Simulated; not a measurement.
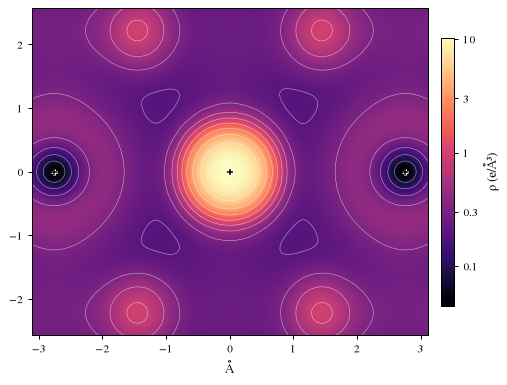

The valence electron density on a plane through atoms (crosses mark nuclei in the plane).

Level of theory: DFT LDA, scalar-relativistic, plane waves, PAW.

Candidates:
A. Sn2Pt, a = 6.41 Å, b = 6.41 Å, c = 6.41 Å, α = 90.00°, β = 90.00°, γ = 90.00°. Space group Fm-3m.
B. Ti3Si, a = 5.52 Å, b = 5.52 Å, c = 4.44 Å, α = 90.00°, β = 90.00°, γ = 120.00°. Space group P6₃/mmc; a cell that goes back to a database of computed crystals (as listed there, or changed since), not necessarily the ambient phase; computed without spin polarisation.

Which candidate gave the map?

Candidate B: Ti3Si on the (100) plane of the conventional cell, which holds Ti and Si. Ti–Si (2.76 Å): ρ is about 0.25 e/Å³ halfway.

Timing: of two timed runs behind this (LDA cell relaxation), the shorter took 26 s of wall time and the longer 50 s, on 1 to 2 threads of Arm Neoverse V1 or Arm Neoverse V2. Shared hosts; development build.
